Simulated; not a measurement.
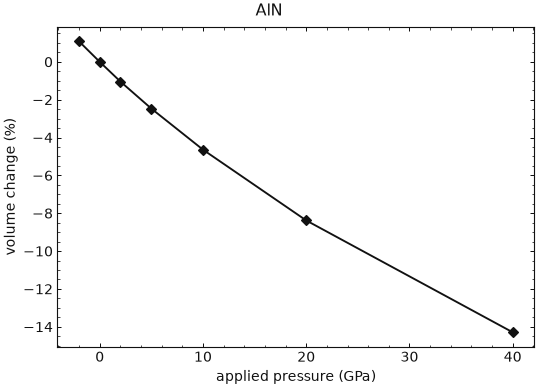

The plot gives the computed volume change against applied pressure for AlN, space group F-43m (No. 216).

Cell as given: a = 3.114 Å, b = 3.114 Å, c = 3.114 Å, α = 60.00°, β = 60.00°, γ = 60.00°; 2 atoms.

Computed with an electronic-structure code: volume, enthalpy and cell of a crystal along a series of hydrostatic pressures at zero temperature, keeping its symmetry; changes are against the given cell; the k mesh follows the cell and the gap; plane waves with PAW datasets, Γ-centred k mesh. Level: PBE, no spin polarisation.

wave cutoff 420 eV; occupations Gaussian; k mesh at zero pressure 10×10×10; smearing width at zero pressure 0.02 eV.

How does the volume change vary with applied pressure?

Answer. It falls from 1.08 % at applied pressure −2 GPa to −14.29 % at 40 GPa.

Cost: 7 timed runs behind this (inputs of 2 atoms) took 2.6 to 9.6 s of wall time each (median 4.7 s), on one thread of Arm Neoverse V1. Among them: PBE cell relaxation, 9.6 s. The hosts were shared, so the times are rough. The program was a development build.
